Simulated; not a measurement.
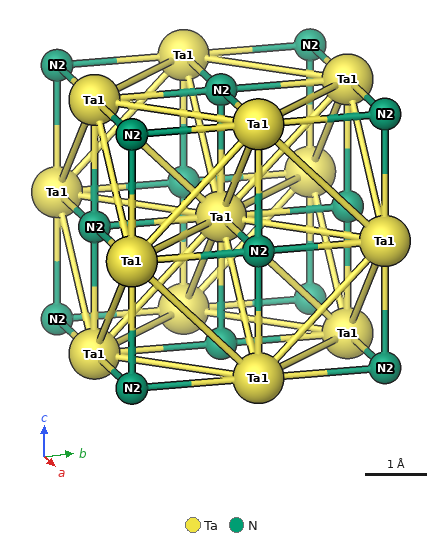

**Figure 1.** The input geometry of run 1 (ball-and-stick view of the cell 4 times as large as that of the calculation, set on its symmetry axes, seen slightly off an axis; atoms are numbered from 1 in the order of the input). An atom can appear more than once, as a periodic image. Near neighbours in the periodic cell (some may lie outside the picture): Ta has 6 N at 2.18 Å and 12 Ta at 3.08 Å; N has 6 Ta at 2.18 Å.

**Two runs on TaN**

System: TaN (Fm-3m, 2 atoms in the cell).
Method of run 1: Kohn-Sham DFT of a periodic cell, PBE, built-in PAW, spin-polarised.

The structure derives from an entry of the Crystallography Open Database. Text and figures count atoms from 1; the logs count them from 0 in places.

Input, run 1:
```yaml
crystal:
  lattice:
    - [0.0, 2.17900131, 2.17900131]
    - [2.17900131, 0.0, 2.17900131]
    - [2.17900131, 2.17900131, 0.0]
  atoms:
    - { symbol: Ta, position: [0.5, 0.5, 0.5], spin: 0.5 }
    - { symbol: "N", position: [0.0, 0.0, 0.0] }
hamiltonian:
  xc: pbe
  pseudopotentials: { kind: paw }
magnetization:
  spin_polarized: true
kpoints:
  mp_grid: { grid: [7, 7, 7] }
scf:
  occupations: { method: gaussian, width: 0.05 }
output:
  forces: true
  stress: true
  eigenvalues: true
  write_density: true
  write_potential: true
  elf: true
  volumetric_format: npy
```

Launched with:
```bash
dft run input.yaml --threads 2 --pin off --max-ram 5632MiB --backend cpu --events-out ev --progress --plain --runs-dir out
```

Hardware: 2 threads of Arm Neoverse V2, 24 GiB of memory available, shared host.

Output, shortened to warnings, some set-up lines, iterations and results (run 1):
```
WARN: the starting moments were not kept: the SCF closed with an absolute magnetisation of 1.6e-6 μB, where they sum to 0.5 μB in size (1 site). That is at most 0.1 of that sum. Measured as dr2_m measures the in/out step, that magnetisation stands 5.3e-13 eV from none, at or under the dr2_threshold of 1.0e-7 eV: it is no larger than a step whose dr2_m would equal this threshold. The system may …
Basis set: ecut = 420 eV, 411 PW (Γ), exchange–correlation on 48×48×48 points (8 copies of the dense FFT grid, shifted against one another)
Symmetry: 48 space group operations
k-points: 20 of 343
Initial density: superposition of atomic densities (chi_scale 0.1, normalization cell, long waves kept (reshape's long-wave potential 0.00 eV rms))
[...]
SCF iter   1: F=—  HF=-10318.154899 eV  |F-HF|=—  |Δ(HF+E_count)|=         —  Δρ=3.80e-2 (↑3.80e-2 ↓3.21e-2)  dr2=9.46e-1  dr2_m=3.92e-2  M=0.012 μB ∫|m|=0.040 μB  β_m=0.30  …
SCF iter   2: F=—  HF=-10317.820245 eV  |F-HF|=—  |Δ(HF+E_count)|=   3.35e-1  Δρ=1.88e-2 (↑1.88e-2 ↓1.72e-2)  dr2=6.37e-2  dr2_m=1.90e-2  M=0.013 μB ∫|m|=0.035 μB  β_m=0.34  …
SCF iter   3: F=—  HF=-10317.855468 eV  |F-HF|=—  |Δ(HF+E_count)|=   3.52e-2  Δρ=1.13e-2 (↑1.13e-2 ↓1.11e-2)  dr2=2.36e-2  dr2_m=6.72e-3  M=0.020 μB ∫|m|=0.033 μB  β_m=0.60  …
SCF iter   4: F=—  HF=-10317.902400 eV  |F-HF|=—  |Δ(HF+E_count)|=   4.69e-2  Δρ=1.23e-3 (↑5.96e-4 ↓1.23e-3)  dr2=1.95e-4  dr2_m=1.10e-4  M=0.012 μB ∫|m|=0.015 μB  β_m=0.70  …
SCF iter   5: F=—  HF=-10317.903113 eV  |F-HF|=—  |Δ(HF+E_count)|=   7.13e-4  Δρ=4.18e-4 (↑2.72e-4 ↓4.18e-4)  dr2=1.16e-5  dr2_m=1.95e-5  M=0.005 μB ∫|m|=0.007 μB  β_m=0.85  …
SCF iter   6: F=—  HF=-10317.903135 eV  |F-HF|=—  |Δ(HF+E_count)|=   2.21e-5  Δρ=1.00e-4 (↑1.00e-4 ↓4.65e-5)  dr2=1.64e-6  dr2_m=8.18e-7  M=0.001 μB ∫|m|=0.001 μB  β_m=0.92  …
SCF iter   7: F=—  HF=-10317.903136 eV  |F-HF|=—  |Δ(HF+E_count)|=   1.35e-6  Δρ=2.10e-5 (↑2.08e-5 ↓2.10e-5)  dr2=8.44e-9  dr2_m=8.02e-8  M=0.000 μB ∫|m|=0.000 μB  β_m=0.93  …
SCF iter   8: F=—  HF=-10317.903136 eV  |F-HF|=—  |Δ(HF+E_count)|=   2.48e-8  Δρ=3.10e-6 (↑2.59e-6 ↓3.10e-6)  dr2=1.19e-9  dr2_m=1.29e-9  M=0.000 μB ∫|m|=0.000 μB  β_m=0.96  …
SCF iter   9: F=—  HF=-10317.903136 eV  |F-HF|=—  |Δ(HF+E_count)|=  8.20e-10  Δρ=4.76e-7 (↑4.76e-7 ↓2.76e-7)  dr2=7.07e-11  dr2_m=1.38e-11  M=-0.000 μB ∫|m|=0.000 μB  …
SCF iter  10: F=-10317.903136 eV  HF=-10317.903136 eV  |F-HF|=7.28e-12  |Δ(HF+E_count)|=  1.82e-11  Δρ=1.18e-7 (↑1.18e-7 ↓8.05e-8)  dr2=5.09e-12  dr2_m=6.45e-13  M=0.000 μB …
SCF 1 converged in 10 iterations: F = -10317.903136 eV  dr2 = 5.09e-12
WARN: the starting moments were not kept: the SCF closed with an absolute magnetisation of 1.6e-6 μB, where they sum to 0.5 μB in size (1 site). That is at most 0.1 of that sum. Measured as dr2_m measures the in/out step, that magnetisation stands 5.3e-13 eV from none, at or under the dr2_threshold …
SCF converged after 10 iterations
Magnetization: 0.0000 μB (9.0000 up, 9.0000 down)
Absolute magnetization: 0.0000 μB (∫|ρ↑−ρ↓|, with the PAW one-centre terms)
Spin contamination: 0.0000 ħ² per cell (⟨S²⟩ above its minimum at these occupations)
Per-site moments (μB) at R_I (Å): [(7.132680565047688e-7, 0.898838040375), (1.9343936662444446e-7, 0.898838040375)]
Free energy (F): -10317.903136 eV
Harris-Foulkes:  -10317.903136 eV  (|F-HF|=7.28e-12)
Internal energy: -10317.901237 eV  (E = F + TS)
E sigma→0 (E₀):  -10317.902187 eV
Entropy (-TS):   -0.001899 eV (-0.950 meV/atom)
Fermi energy:    22.348364 eV
--- Per-component energies (eV) ---
  E_band       = -33.891779
  E_kinetic    = 503.394773
  E_local      = -564.316580  (includes V_loc(G=0)·N_el)
  E_nonlocal   = 60.379670
  E_hartree    = 191.704717
  E_xc         = -280.871636
  E_vxc        = -283.642833  (∫ρ·V_xc dr)
  E_paw        = -8524.672903  (= ΣΔE_a)
  E_vpaw       = -133.116498  (= ΣTr[D̂ρ^β])
[...]
```

For run 2 the input was changed thus:
```diff
-    - { symbol: Ta, position: [0.5, 0.5, 0.5], spin: 0.5 }
+    - { symbol: Ta, position: [0.5, 0.5, 0.5], spin: 3.0 }
+  initial_magnetization: 3.0
+  spin_locking: { lock_magnetization: hard }
```

Predict how the results change.

The total moment is fixed by the input in run 2, so the state need not be the lowest. With the same functional and potentials, run 2 lies 2785.5 meV per atom higher. The net moment of the cell goes from 0.00 to 3.00 μB. The pressure goes from 14.35 to 69.98 GPa. The number of SCF iterations is the same.

Output, shortened to warnings, some set-up lines, iterations and results (run 2):
```
Warning: output.stress: scf.convergence.dr2_threshold = 1e-7 eV (the SCF's general default) is looser than the 2e-10 eV advised for a printed stress (1e-10 eV for each atom of the cell: 2). What an SCF threshold leaves in a stress goes as its square root, and in the free energy as the threshold itself, and one threshold admits the most on a small cell: of the crystals measured, under no hybrid …
Basis set: ecut = 420 eV, 411 PW (Γ), exchange–correlation on 48×48×48 points (8 copies of the dense FFT grid, shifted against one another)
Symmetry: 48 space group operations
k-points: 20 of 343
Initial density: superposition of atomic densities (chi_scale 0.1, normalization cell, long waves kept (reshape's long-wave potential 0.00 eV rms))
[...]
SCF iter   1: F=—  HF=-10311.827169 eV  |F-HF|=—  |Δ(HF+E_count)|=         —  Δρ=5.61e-2 (↑5.61e-2 ↓3.51e-2)  dr2=2.82e-1  dr2_m=3.21e-1  M=3.000 μB ∫|m|=3.000 μB  β_m=0.30  …
SCF iter   2: F=—  HF=-10311.044449 eV  |F-HF|=—  |Δ(HF+E_count)|=         —  Δρ=5.61e-2 (↑1.95e-2 ↓5.61e-2)  dr2=4.76e-1  dr2_m=2.20e-1  M=3.000 μB ∫|m|=3.000 μB  β_m=0.30  …
SCF iter   3: F=—  HF=-10311.329602 eV  |F-HF|=—  |Δ(HF+E_count)|=   2.85e-1  Δρ=2.97e-2 (↑2.53e-2 ↓2.97e-2)  dr2=2.34e-2  dr2_m=1.35e-1  M=3.000 μB ∫|m|=3.000 μB  β_m=0.40  …
SCF iter   4: F=—  HF=-10311.955995 eV  |F-HF|=—  |Δ(HF+E_count)|=   6.26e-1  Δρ=1.84e-2 (↑1.84e-2 ↓1.09e-2)  dr2=1.83e-2  dr2_m=3.79e-2  M=3.000 μB ∫|m|=3.000 μB  β_m=0.70  …
SCF iter   5: F=—  HF=-10312.318354 eV  |F-HF|=—  |Δ(HF+E_count)|=   3.62e-1  Δρ=2.78e-3 (↑2.78e-3 ↓1.56e-3)  dr2=1.36e-3  dr2_m=5.26e-4  M=3.000 μB ∫|m|=3.000 μB  β_m=0.85  …
SCF iter   6: F=—  HF=-10312.332040 eV  |F-HF|=—  |Δ(HF+E_count)|=   1.37e-2  Δρ=1.10e-3 (↑1.10e-3 ↓2.18e-4)  dr2=3.78e-4  dr2_m=4.41e-5  M=3.000 μB ∫|m|=3.000 μB  β_m=0.74  …
SCF iter   7: F=—  HF=-10312.332141 eV  |F-HF|=—  |Δ(HF+E_count)|=   1.01e-4  Δρ=2.57e-4 (↑2.57e-4 ↓1.01e-4)  dr2=2.27e-5  dr2_m=2.36e-6  M=3.000 μB ∫|m|=3.000 μB  β_m=0.81  …
SCF iter   8: F=—  HF=-10312.332154 eV  |F-HF|=—  |Δ(HF+E_count)|=   1.37e-5  Δρ=3.36e-5 (↑3.36e-5 ↓1.10e-5)  dr2=1.59e-7  dr2_m=7.89e-8  M=3.000 μB ∫|m|=3.000 μB  β_m=0.91  …
SCF iter   9: F=—  HF=-10312.332155 eV  |F-HF|=—  |Δ(HF+E_count)|=   4.98e-7  Δρ=7.22e-6 (↑7.22e-6 ↓1.51e-6)  dr2=1.12e-8  dr2_m=3.12e-9  M=3.000 μB ∫|m|=3.000 μB  β_m=0.94  …
SCF iter  10: F=-10312.332155 eV  HF=-10312.332155 eV  |F-HF|=1.82e-11  |Δ(HF+E_count)|=   4.08e-9  Δρ=7.20e-7 (↑7.20e-7 ↓4.04e-7)  dr2=8.33e-11  dr2_m=4.42e-11  M=3.000 μB …
SCF 1 converged in 10 iterations: F = -10312.332155 eV  dr2 = 8.33e-11
SCF converged after 10 iterations
Stability checked in part: among states of this total moment the steps that led to this state did not find it unstable. No probe was made; neither looks for a lower state of another moment (fixed_total_moment; see scf.lower_state_search)
Magnetization: 3.0000 μB (10.5000 up, 7.5000 down)
Absolute magnetization: 3.0000 μB (∫|ρ↑−ρ↓|, with the PAW one-centre terms)
Spin contamination: 0.0009 ħ² per cell (⟨S²⟩ above its minimum at these occupations)
Per-site moments (μB) at R_I (Å): [(1.0242181096528418, 0.898838040375), (0.7247310196547679, 0.898838040375)]
Free energy (F): -10312.332155 eV
Harris-Foulkes:  -10312.332155 eV  (|F-HF|=1.82e-11)
Internal energy: -10312.329554 eV  (E = F + TS)
E sigma→0 (E₀):  -10312.330854 eV
Entropy (-TS):   -0.002601 eV (-1.301 meV/atom)
Fermi energy:    20.408593 (↑ 24.184890, ↓ 16.632296) eV
--- Per-component energies (eV) ---
  E_band       = -22.750436
  E_kinetic    = 513.885265
  E_local      = -575.181306  (includes V_loc(G=0)·N_el)
  E_nonlocal   = 63.085841
  E_hartree    = 197.708973
  E_xc         = -282.357039
  E_vxc        = -285.562992  (∫ρ·V_xc dr)
  E_paw        = -8525.952011  (= ΣΔE_a)
  E_vpaw       = -134.395311  (= ΣTr[D̂ρ^β])
  E_aug_tail   = 0.000247  (compensation charges beyond the density's cutoff)
  E_ewald      = -1703.519524
  E_smearing   = -0.002601  (= −TS)
  E_closure    = 0.000000  (closes the sum)
  Σ components = -10312.332155   (vs F -10312.332155, Δ=0.00e0)
--- Forces (eV/Å), atoms counted from 1 ---
  atom   1  Ta     0.00000000     0.00000000     0.00000000
  atom   2  N     -0.00000000     0.00000000     0.00000000
  max |Σ_I F_I| component: 2.60e-29 eV/Å
--- Stress (GPa, compression-positive) ---
       69.980267      -0.000000      -0.000000
        0.000000      69.980267      -0.000000
       -0.000000      -0.000000      69.980267
  P = ⅓ Tr σ = 69.9803 GPa (699.803 kbar)
```

The two runs side by side:

| quantity | run 1 | run 2 |
| --- | --- | --- |
| outcome | converged | converged |
| free energy per atom (eV) | −5158.9516 | −5156.1661 |
| energy per atom, smearing taken to zero (eV) | −5158.9511 | −5156.1654 |
| gap on the mesh (eV) | 0.00 | – |
| net moment of the cell (μB) | 0.00 | 3.00 |
| absolute moment of the cell (μB) | 0.00 | 3.00 |
| pressure (GPa) | 14.35 | 69.98 |
| largest force (eV/Å) | 0.000 | 0.000 |
| SCF iterations | 10 | 10 |
| irreducible k-points | 20 | 20 |
| plane waves at Γ | 411 | 411 |
| wall time (shared host) | 0.9 s | 0.98 s |

For both runs: Spin–orbit coupling is left out, which matters for Ta. For run 1: Warnings: starting moments were lost or changed. The cell is under a pressure of 14.3 GPa at this level, so it is not at its volume of zero pressure. For run 2: Warnings: the SCF threshold is looser than advised for the printed stress. The cell is under a pressure of 70 GPa at this level, so it is not at its volume of zero pressure.
